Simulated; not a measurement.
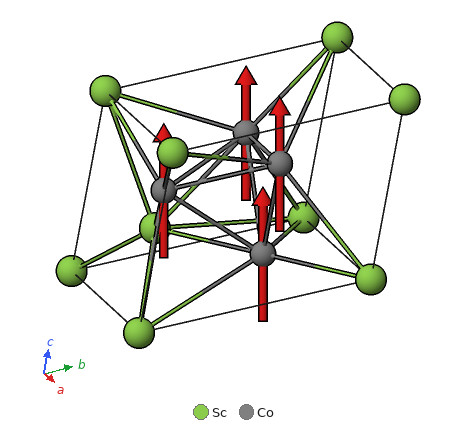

Crystal structure, ball-and-stick style, seen slightly off an axis. Lines trace the edges of the simulation cell. Arrows are the site magnetic moments above 0.25 μB; longer means larger, and red and blue are up and down (without spin-orbit coupling the axis itself is arbitrary).

This is the state reached for ScCo2. Calculation details: DFT PBE, scalar-relativistic, plane waves, PAW; wavefunction cutoff 420 eV, k-grid 10×10×10, Gaussian smearing of 0.1 eV, collinear spins.

What do the arrows say about the order?

Parallel main moments (within this cell). Site moments: 4 Co +1.1 μB. The net spin moment of the whole cell is 3.5 μB, including what lies between the atoms and on sites without an arrow.

Its origin is a structure as deposited in the Crystallography Open Database. Earlier steps of the study may have refined or changed the cell and positions. It was run through an electronic-structure code as a DFT input.

Cost: the run behind this (6 atoms in its input, 2 SCF iterations) took 1.8 min (wall time) on one thread of Intel Xeon Platinum 8375C (Ice Lake), with a peak memory of 0.69 GiB. The host was shared, so the time is rough. The program was a development build.
